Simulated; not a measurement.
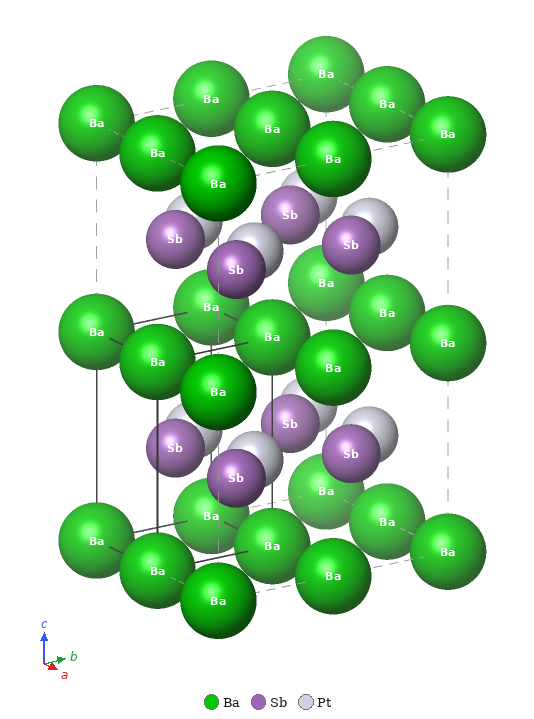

Spheres-only drawing of the structure, looking slightly off an axis. A block of 2×2×2 cells is shown, with one conventional unit cell in solid outline.

It has the composition BaSbPt. It belongs to space group P-6m2 (No. 187) and has a primitive hexagonal lattice. With Z = 1, the cell contains 1 Ba, 1 Sb, 1 Pt. Around each Ba lie six Sb and six Pt. Each Sb is bonded to six Ba and three Pt. Around each Pt lie six Ba and three Sb.

Origin of the cell: a structure listed in the Materials Project. The cell was then strained or its atoms displaced on purpose. The program was used for an electronic-structure calculation on it.

At this level of theory the cell isn't at rest (stretched, at -6 GPa), so its distances can differ from those at equilibrium, the more so the softer the solid.

Cost: the r2SCAN single point behind this (3 atoms in its input) took 22 s of wall time on one thread (processor not recorded). The program was a development build.
